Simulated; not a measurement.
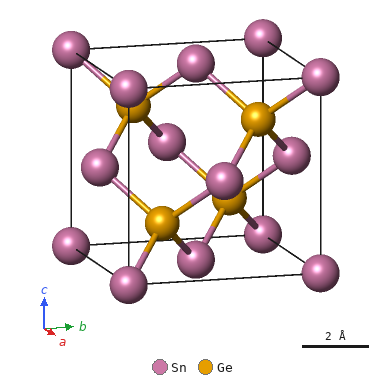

Crystal structure, ball-and-stick style, seen slightly off an axis. One conventional unit cell is framed, with atoms on its boundary repeated.

Edges and angles: a = 6.12 Å, b = 6.12 Å, c = 6.12 Å, α = 90.00°, β = 90.00°, γ = 90.00°.

Bonds shown: Ge–Sn up to 2.97 Å (cut-off distances).

Question: What is the formula unit?

Answer: SnGe. The cell holds 4 Sn, 4 Ge, counting shared atoms by their share.

Question: Structure type?

Answer: Zinc blende (sphalerite type).

Question: What is Ge bonded to?

Answer: Four Sn in a tetrahedral arrangement at about 2.6 Å.

Question: Is the bonded network molecular, chain-like, layered or three-dimensional?

Answer: The bonds build a three-dimensional framework.

Its origin is a structure listed in the Materials Project, with elements exchanged, so it need not be a known form of the compound. The structure drawn was relaxed with DFT PBEsol, scalar-relativistic, plane waves, PAW.

The PBEsol cell relaxation behind this (6 atoms in its input) took 1.8 min of wall time on one thread of AMD EPYC 9R45 (Zen 5), with a peak memory of 1.2 GiB. The host was shared, so the time is rough. The program was a development build.
